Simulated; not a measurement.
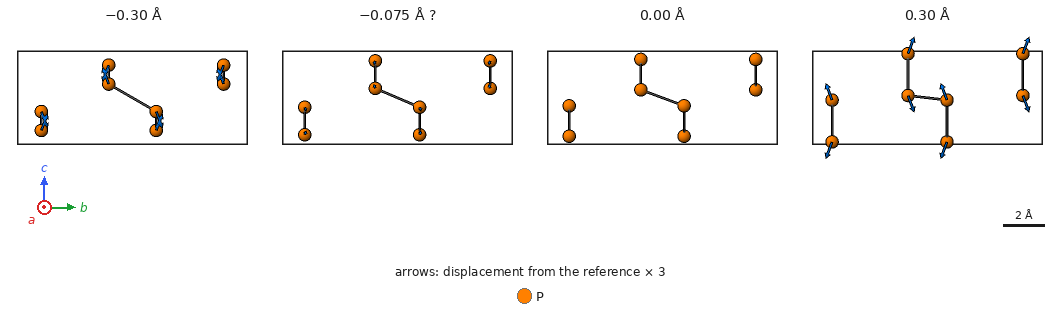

A scan of solid P (Cmce): a normal mode at the zone centre is frozen in with the cell fixed, the amplitude being the largest displacement of an atom. A ball-and-stick model of the conventional cell (2 times the calculation's cell), repeated 2 × 1 × 1 with one cell outlined, seen along the a axis. Blue arrows: displacements from the reference. Lengths and directions refer to the drawn axes.

All numbers below come from DFT PBE, scalar-relativistic, plane waves, PAW. Set-up: plane-wave cutoff 420 eV; k-point mesh 10 × 10 × 8; occupations gaussian; smearing width 0.03 eV; no spin polarisation. Energies (free energies at the smearing named) are counted from the relaxed crystal.

| largest displacement (Å) | E − E(ref) (eV/cell) |
| --- | --- |
| −0.3000 | 4.62 |
| −0.2250 | 2.60 |
| −0.1500 | 1.12 |
| −0.0750 | ? |
| 0.0000 | 0.00 |
| 0.0750 | 0.25 |
| 0.1500 | 0.91 |
| 0.2250 | 1.79 |
| 0.2625 | 2.23 |
| 0.3000 | 2.67 |

Estimate the missing energy from the other rows, and compare with the calculation.

Answer. A straight line between the two neighbours gives 0.56 eV/cell. A cubic through the four nearest rows (−0.2250, −0.1500, 0.0000, 0.0750) gives, with Lagrange weights, (−0.1667)(2.60) + (0.6667)(1.12) + (0.6667)(0.00) + (−0.1667)(0.25) = 0.27 eV/cell. The calculation gives 0.27 eV/cell, so the cubic is right to the digits shown and the straight line 0.29 eV/cell too high, as the curve bends upwards here.

The whole profile:

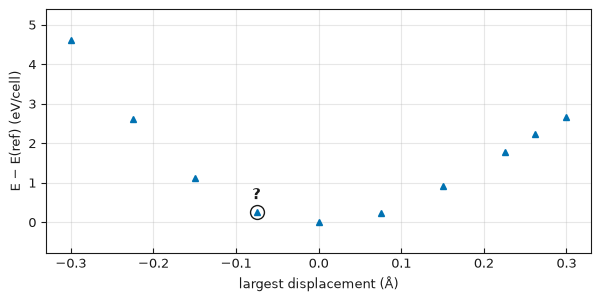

Wall-clock times, where recorded: PBE single point (10 runs, 4 atoms), 11 to 14 s each; PBE phonon run, 5.9 min. They ran on 2 threads of AMD EPYC (Zen 3). Launch command: `dft run input.yaml --threads 2 --pin off --max-ram 5120MiB --backend cpu --events-out ev --progress --plain --runs-dir out`. Each time covers all that its run computed. The hosts were shared, and the program was a development build.
